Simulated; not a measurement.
System: Cu, space group I4/mmm (No. 139).

The given structure:
```
CELL_PARAMETERS angstrom
-1.44769 1.44769 1.36931
1.44769 -1.44769 1.36931
2.89538 2.89538 0.00000
ATOMIC_POSITIONS crystal
Cu 0.00000 0.00000 0.00000
Cu 0.50000 0.50000 0.50000
```

Displacement pattern for amplitude 1 (x, y, z for each atom, in the order of the cell):
| atom | x | y | z |
| --- | --- | --- | --- |
| Cu1 | 0.71 | 0.71 | 0.00 |
| Cu2 | −0.71 | −0.71 | 0.00 |

Method: a normal mode of the cell frozen into a crystal at growing amplitude, by plane-wave density functional theory with PAW datasets, free energies less that of the undisturbed cell; scalar-relativistic. Level: r2SCAN, no spin polarisation.

wave cutoff 500 eV; k mesh 26×26×14; occupations Gaussian; smearing width 0.15 eV; k shift (0, 0, 0) (mesh steps); start relaxed.

The points at mode amplitude −0.09, −0.03, 0.06 and 0.12 follow from computed ones by symmetry.

Predict the energy change and force along the mode against mode amplitude. The mode amplitude takes the values −0.120, −0.090, −0.060, −0.030, 0.000, 0.030, 0.060, 0.090, 0.105, 0.120 Å.

The energy rises on both sides of the starting structure, which is therefore the lowest of these points. The energy change is 237.4 meV/cell at mode amplitude −0.120 Å and 237.4 meV/cell at 0.120 Å; the lowest computed point is at mode amplitude 0.000 Å (0.0 meV/cell). The force along the mode falls from 4.15 eV/Å at mode amplitude −0.120 Å to −4.15 eV/Å at 0.120 Å, and changes sign near 0.000 Å. The harmonic force constant k (E = k x²/2 near the start) is 31.4 eV/Å².

| mode amplitude, largest move (Å) | energy change (meV/cell) | force along the mode (eV/Å) |
| --- | --- | --- |
| −0.120 | 237.4 | 4.15 |
| −0.090 | 130.7 | 2.99 |
| −0.060 | 57.2 | 1.93 |
| −0.030 | 14.2 | 0.95 |
| 0.000 | 0.0 | 0.00 |
| 0.030 | 14.2 | −0.95 |
| 0.060 | 57.2 | −1.93 |
| 0.090 | 130.7 | −2.99 |
| 0.105 | 179.7 | −3.55 |
| 0.120 | 237.4 | −4.15 |

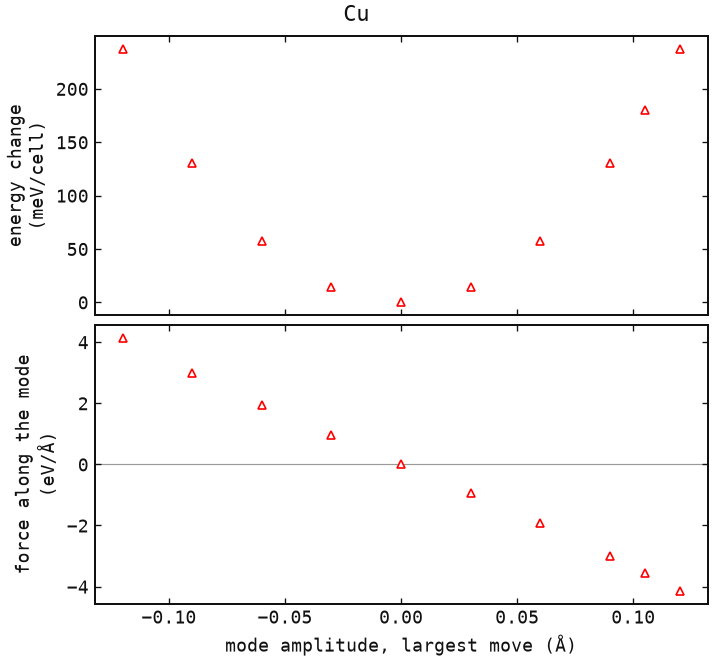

Run times: 6 of the runs behind this (r2SCAN single point; inputs of 2 atoms) took 74 s to 1.8 min of wall time each (median 92 s), on 2 threads of Intel Xeon at 2.5 GHz (Skylake/Cascade Lake). Launch command: `dft run input.yaml --threads 2 --pin off --max-ram 5120MiB --backend cpu --events-out ev --progress --plain --runs-dir out`. The hosts were shared, so the times are rough. The program was a development build.
